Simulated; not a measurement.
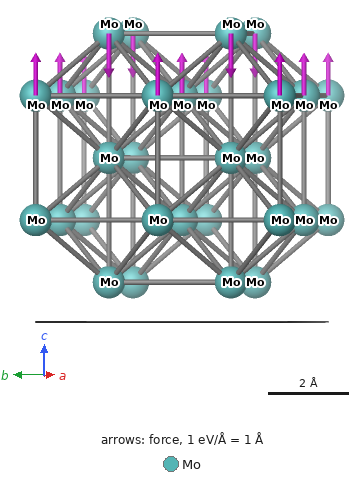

Starting geometry of a slab of composition Mo (cut from the Im-3m phase) with the computed forces as purple arrows. The picture is a ball-and-stick view of the cell of the calculation, outlined in the plane, without the vacuum, seen from a free direction.

Case: clean slab, lower half held. The slab is the (1 0 0) face of Mo. 8 atoms are held fixed.

Level of theory: DFT PBE+D3(BJ), scalar-relativistic, plane waves, PAW. Settings: plane-wave cutoff 420 eV; k-point mesh 5 × 5 × 1; occupations gaussian; smearing width 0.1 eV; no spin polarisation; dipole correction; atoms relaxed in a fixed cell; force threshold 0.03 eV/Å; at most 70 steps.

Q: What follows when this structure is relaxed?

A: It isn't relaxed: the largest force vector, on Mo atoms, is 1.13 eV/Å. The final displacements follow the starting forces only in part (cosine between the two patterns 0.84). Over 4 geometry steps the energy falls by 0.477 eV per cell of the calculation. Largest force component left free by the constraints: 1.1 eV/Å at the start, 0.0029 eV/Å at the end. The largest moves, 0.15 Å, are those of Mo atoms. The lattice vectors keep their values. Some distances before and after: Mo–Mo 3.130 → 3.011 Å, Mo–Mo 2.711 → 2.609 Å, Mo–Mo 2.711 → 2.749 Å, Mo–Mo 3.130 → 3.165 Å. The run took 79 s on 4 threads of Intel(R) Xeon(R) 6975P-C (Granite Rapids), with other jobs on the host, peak memory 3.1 GiB.
